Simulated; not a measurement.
**Single-point calculation of Hf2S (part 2 of 2)**

Hf2S (slab, 12 atoms in the cell); DFT PBE, scalar-relativistic, plane waves, PAW, no spin polarisation; cutoff 420 eV, 12×12×1 k-mesh, Gaussian smearing of 0.1 eV. The structure derives from a Materials Project entry. It belongs to a series of runs on one base structure; here: (0 0 1) slab cut from the bulk.

## Output, continued
```
  k-point 1: bands = ["-52.2860", "-52.2860", "-51.9117", "-51.8705", "-51.8455", "-51.8455", "-51.7858", "-51.7858", "-21.1481", "-21.1481", "-20.8838", "-20.7894", "-20.7674", "-20.6858", "-20.6858", "-20.6689", "-20.6689", "-20.4943", "-20.4328", "-20.4213", "-20.4124", "-20.3930", "-20.3636", "-20.3629", "-20.3531", "-20.3348", "-20.3246", "-20.3182", "-20.2759", "-20.2757", "-20.2585", "-20.2584", "-4.9132", "-4.8650", "-4.7222", "-4.7210", "-2.3005", "-2.3005", "-2.2783", "-2.2783", "-2.2778", "-2.2778", "-2.2583", "-2.2583", "-2.2573", "-2.2573", "-2.2048", "-2.2048", "-2.1647", "-2.1647", "-1.8788", "-1.8783", "-1.8779", "-1.8702", "-1.8684", "-1.8582", "-1.8454", "-1.8440", "-1.8398", "-1.8395", "-1.8370", "-1.8367", "-1.8153", "-1.8148", "-1.8145", "-1.8139", "-1.8122", "-1.8116", "-1.8057", "-1.8025", "-1.8014", "-1.8013", "-1.8002", "-1.8001", "-1.7955", "-1.7953", "-1.7581", "-1.7581", "-1.7570", "-1.7569", "-1.7559", "-1.7559", "-1.7547", "-1.7547", "-1.7508", "-1.7508", "-1.7435", "-1.7435", "-1.7425", "-1.7425", "-1.7125", "-1.7125", "2.8000", "3.0577", "3.3558", "3.5376", "5.9727", "6.3996", "6.6537", "6.6745", "6.9030", "6.9115", "6.9831", "6.9955", "7.1283", "7.1365", "7.2026", "7.4801", "8.7450", "9.0545", "9.3456", "9.5993", "10.2899", "10.4426", "10.7045", "10.7885", "10.8444", "10.9494", "10.9743", "11.1208", "11.1663", "11.2021", "11.3738", "11.4499", "11.5679", "11.6502", "11.7622", "11.9748", "12.0998", "12.1378", "12.2799", "12.4184", "12.6840", "12.8283", "13.0145", "13.0262", "13.1894", "13.1899", "13.3298", "13.6919"]
  k-point 2: bands = ["-52.2832", "-52.2832", "-51.9068", "-51.8694", "-51.8413", "-51.8413", "-51.7841", "-51.7841", "-21.1379", "-21.1379", "-20.8605", "-20.7688", "-20.7483", "-20.7453", "-20.7450", "-20.6829", "-20.6829", "-20.5684", "-20.4914", "-20.4896", "-20.4527", "-20.4162", "-20.3897", "-20.3831", "-20.3826", "-20.3440", "-20.3409", "-20.3395", "-20.3055", "-20.3002", "-20.2678", "-20.2678", "-4.7310", "-4.6975", "-4.5515", "-4.5511", "-2.2980", "-2.2980", "-2.2800", "-2.2800", "-2.2784", "-2.2784", "-2.2582", "-2.2582", "-2.2548", "-2.2548", "-2.1992", "-2.1992", "-2.1710", "-2.1710", "-1.8787", "-1.8770", "-1.8741", "-1.8690", "-1.8643", "-1.8535", "-1.8460", "-1.8435", "-1.8405", "-1.8380", "-1.8380", "-1.8349", "-1.8147", "-1.8145", "-1.8125", "-1.8118", "-1.8109", "-1.8089", "-1.8083", "-1.8077", "-1.8031", "-1.8030", "-1.7992", "-1.7991", "-1.7897", "-1.7894", "-1.7589", "-1.7589", "-1.7588", "-1.7588", "-1.7542", "-1.7542", "-1.7530", "-1.7530", "-1.7513", "-1.7513", "-1.7438", "-1.7437", "-1.7430", "-1.7430", "-1.7188", "-1.7188", "3.1953", "3.4142", "3.6682", "3.8076", "5.4251", "5.6675", "5.8492", "5.8678", "6.7590", "6.8394", "6.9223", "6.9715", "6.9787", "7.1639", "7.5221", "7.8868", "8.4371", "8.7651", "9.0527", "9.2504", "10.2571", "10.2738", "10.2969", "10.4351", "10.5045", "11.0145", "11.2545", "11.2836", "11.3558", "11.3765", "11.5712", "11.5855", "11.7288", "11.8203", "11.9850", "12.0193", "12.2696", "12.3217", "12.5845", "12.5907", "12.8032", "12.8923", "13.0276", "13.0667", "13.1986", "13.3447", "13.6709", "13.7297"]
  k-point 18: bands = ["-52.2694", "-52.2694", "-51.8737", "-51.8737", "-51.8199", "-51.8199", "-51.7768", "-51.7768", "-21.0884", "-21.0884", "-20.8960", "-20.8960", "-20.8785", "-20.8785", "-20.7547", "-20.7547", "-20.7090", "-20.6726", "-20.6726", "-20.6663", "-20.6663", "-20.6376", "-20.6361", "-20.5315", "-20.4560", "-20.4555", "-20.4514", "-20.4514", "-20.3678", "-20.3678", "-20.3595", "-20.3595", "-3.7642", "-3.7591", "-3.6106", "-3.6106", "-2.2900", "-2.2900", "-2.2863", "-2.2863", "-2.2779", "-2.2779", "-2.2500", "-2.2500", "-2.2258", "-2.2258", "-2.2013", "-2.2013", "-2.1747", "-2.1747", "-1.8681", "-1.8681", "-1.8635", "-1.8579", "-1.8560", "-1.8560", "-1.8501", "-1.8451", "-1.8451", "-1.8362", "-1.8362", "-1.8301", "-1.8147", "-1.8147", "-1.8097", "-1.8097", "-1.8041", "-1.8041", "-1.8004", "-1.8004", "-1.7942", "-1.7942", "-1.7905", "-1.7905", "-1.7697", "-1.7664", "-1.7664", "-1.7608", "-1.7558", "-1.7557", "-1.7551", "-1.7551", "-1.7508", "-1.7508", "-1.7506", "-1.7506", "-1.7427", "-1.7427", "-1.7232", "-1.7232", "-1.7168", "-1.7159", "3.9611", "3.9611", "4.1004", "4.1004", "4.1593", "4.1593", "4.2917", "4.2917", "4.7922", "4.8417", "4.9580", "4.9599", "8.6420", "8.7522", "8.8086", "9.1774", "9.1774", "9.3811", "9.3811", "9.5436", "9.5436", "10.3414", "10.3414", "10.5138", "10.5140", "10.5510", "10.5510", "10.7006", "10.7006", "12.3564", "12.6373", "12.6624", "12.6624", "13.0441", "13.1151", "13.2572", "13.2572", "13.5476", "13.5476", "13.6815", "13.6815", "13.9749", "14.1923", "14.1923", "14.3485", "14.3485", "14.4491", "14.4654"]
```

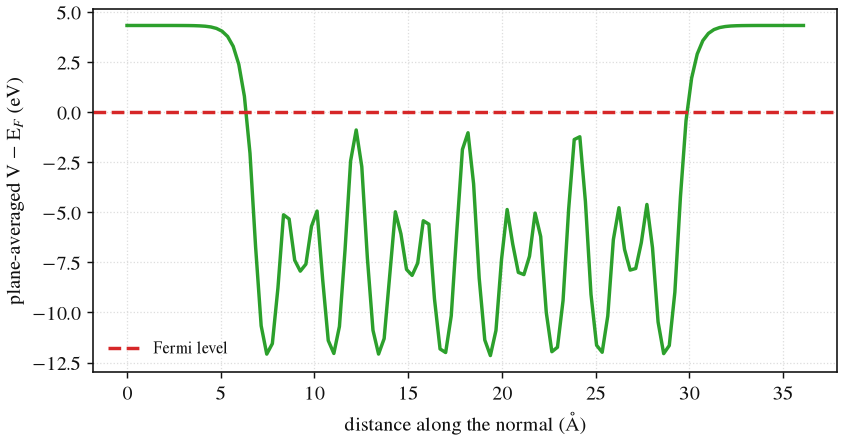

Figure 1. Plane average of the electrostatic potential energy of an electron across the cell, from the Fermi level. The vacuum level lies 4.33 eV above the Fermi level.

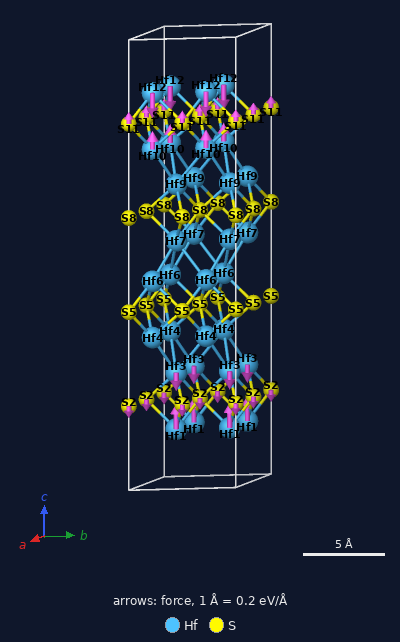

Figure 2. Forces on the atoms as pink arrows (ball-and-stick view of the 2 × 2 repeat of the cell, with the vacuum cut short, seen slightly off an axis; atoms are numbered from 1 in the order of the input); the smallest are left out. The largest act on Hf1, Hf12 (0.32 eV/Å); Hf3, Hf10 (0.23 eV/Å); S2, S11 (0.15 eV/Å). The geometry is not a stationary point of this energy.

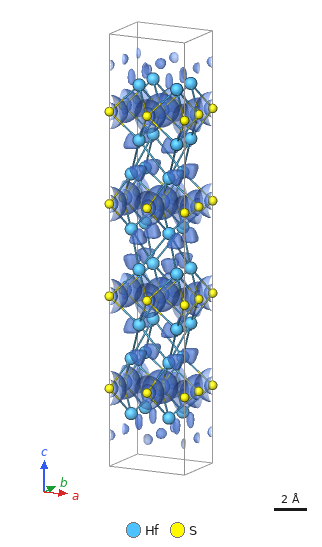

Figure 3. Isosurface of the ELF at 0.7 (blue), seen slightly off an axis. Core shells and regions of very low density are left out. Sticks mark near contacts. Counts are for one cell; the picture repeats the cell along the surface.  Values along some short contacts: Hf–S (2.63 Å): the ELF is about 0.30 at the midpoint; no shared pair; the contact is polar. Hf–Hf (3.08 Å): the ELF is about 0.25 at the midpoint; no shared electron pair. The plotted fields are those of the smooth pseudo-waves, so they aren't physical inside the PAW spheres.

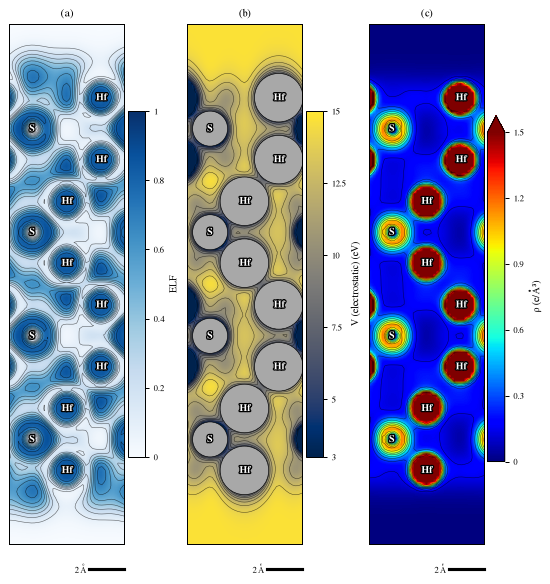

Figure 4. (a) electron localisation function; (b) electrostatic potential energy of an electron; (c) valence electron density on the (110) plane of the calculation cell, a cut from vacuum to vacuum. Grey discs, where drawn, cover atomic cores. The section cuts through Hf and S sites. Hf–S (2.63 Å): ρ at the midpoint is about 0.35 e/Å³; the ELF is about 0.30 at the midpoint; no shared pair; the contact is polar. Hf–Hf (3.08 Å): ρ is about 0.21 e/Å³ halfway; the ELF is about 0.25 at the midpoint (no localised pair between them). The density dies away to nearly zero in the vacuum. The strong features right at Hf lie inside the PAW spheres (semicore, d or f shells) and say nothing about bonding.

The run was set up as follows.

## Input
```yaml
crystal:
  lattice:
    - [3.3881782043, 0.0, 0.0]
    - [-1.6940891022, 2.9342483975, 0.0]
    - [0.0, 0.0, 36.2348087305]
  atoms:
    - { symbol: Hf, position: [0.3333333333, 0.6666666667, 0.2069832921] }
    - { symbol: S, position: [0.0, 0.0, 0.2556553666] }
    - { symbol: Hf, position: [0.3333333333, 0.6666666667, 0.3043274411] }
    - { symbol: Hf, position: [0.6666666667, 0.3333333333, 0.3698797144] }
    - { symbol: S, position: [0.0, 0.0, 0.4185517889] }
    - { symbol: Hf, position: [0.6666666667, 0.3333333333, 0.4672238633] }
    - { symbol: Hf, position: [0.3333333333, 0.6666666667, 0.5327761367] }
    - { symbol: S, position: [0.0, 0.0, 0.5814482111] }
    - { symbol: Hf, position: [0.3333333333, 0.6666666667, 0.6301202856] }
    - { symbol: Hf, position: [0.6666666667, 0.3333333333, 0.6956725589] }
    - { symbol: S, position: [0.0, 0.0, 0.7443446334] }
    - { symbol: Hf, position: [0.6666666667, 0.3333333333, 0.7930167079] }
basis:
  ecutwfc: 420
kpoints:
  mp_grid: { grid: [12, 12, 1] }
hamiltonian:
  xc: pbe
scf:
  occupations: { method: gaussian, width: 0.1 }
output:
  forces: true
  stress: true
  eigenvalues: true
  write_density: true
  write_potential: true
  elf: true
  volumetric_format: npy
efield:
  axis: 3
  dipole_correction: true
  ramp_width: 0.04
```

Command:
```bash
dft run input.yaml --threads 1 --pin off --max-ram 2560MiB --backend cpu --events-out ev --progress --plain --runs-dir out
```

## Results in brief

```json
{"quantity": "outcome", "value": "converged"}
{"quantity": "electrons treated", "value": "232"}
{"quantity": "free energy", "value": "−129388.5495 eV"}
{"quantity": "work function, top face", "value": "4.33 eV"}
{"quantity": "work function, bottom face", "value": "4.33 eV"}
{"quantity": "Fermi energy", "value": "10.420 eV"}
{"quantity": "gap on the k-point mesh", "value": "none (metallic)"}
{"quantity": "work function (upper face)", "value": "4.33 eV"}
{"quantity": "largest force (length of the vector)", "value": "0.319 eV/Å"}
{"quantity": "hardware", "value": "1 thread of AMD EPYC (Zen 3), 32 GiB of memory available, shared host"}
{"quantity": "wall time", "value": "4.3 min"}
{"quantity": "peak memory", "value": "1.1 GiB"}
```

The program warns: the exchange-correlation potential is rough where the density is thin. Spin–orbit coupling is left out, which matters for Hf.
